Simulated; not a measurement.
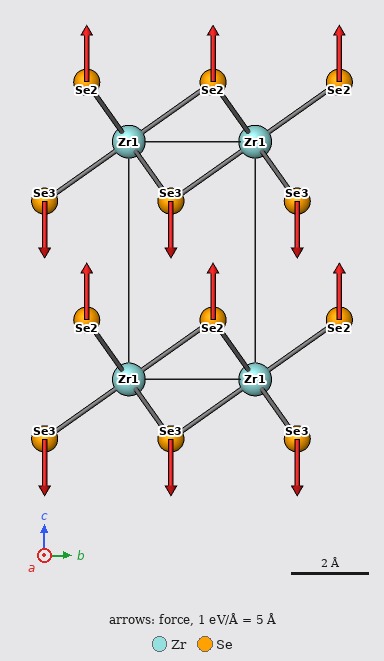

Starting geometry of crystalline ZrSe2 (set up in P-3m1) with the computed forces as red arrows. Style: ball-and-stick. Shown: the cell of the calculation, along the a axis.

Method: DFT PBE+D3(BJ), scalar-relativistic, plane waves, PAW.

The input:
```yaml
crystal:
  lattice:
    - [3.798, 0.0, 0.0]
    - [-1.899, 3.2891644836, 0.0]
    - [0.0, 0.0, 6.192]
  atoms:
    - { symbol: Zr, position: [0.0, 0.0, 0.0] }
    - { symbol: Se, position: [0.3333333333, 0.6666666667, 0.25] }
    - { symbol: Se, position: [0.6666666667, 0.3333333333, 0.75] }
basis:
  ecutwfc: 420
kpoints:
  mp_grid: { grid: [12, 12, 6] }
hamiltonian:
  xc: pbe
  dispersion: d3bj
scf:
  occupations: { method: gaussian, width: 0.02 }
output:
  forces: true
  stress: true
  eigenvalues: true
  write_density: true
  write_potential: true
  elf: true
  volumetric_format: npy
relax:
  adjacent_minimum: "off"
  f_tol: 0.02
  max_steps: 70
  cell: { stress_tol: 0.1 }
```

Launched with:
```bash
dft run input.yaml --threads 2 --pin off --max-ram 5120MiB --backend cpu --events-out ev --progress --plain --runs-dir out
```

What follows when this structure is relaxed?

It isn't relaxed: the largest force vector, on Se atoms, is 0.30 eV/Å. The atoms end up moving mostly along the starting forces (cosine between the two patterns 1.00). After 2 accepted moves (4 points after the start) the energy has fallen by 11.4 meV per atom. The largest force component goes from 0.3 to 0.01 eV/Å. Pressure: −0.56 GPa at the start and −0.04 GPa at the end. The line search rejected the trial step at point 1 of the run, counted from 0. At 1 point the geometry stayed and the basis and grid were re-selected for the new cell (energy shift of 0.1 meV per atom at most each time). The largest moves relative to the cell, 0.090 Å, are those of Se2 and Se3. Se3 goes along −c. Zr stays in place. The drawn cell changes as follows: a = b 3.798 → 3.736 Å (−1.6 %), c 6.192 → 6.036 Å (−2.5 %); the volume changes by −5.7 %. The space group stays P-3m1 (No. 164). The run took 27 s on 2 threads of Arm Neoverse V2, with other jobs on the host, peak memory 0.49 GiB.
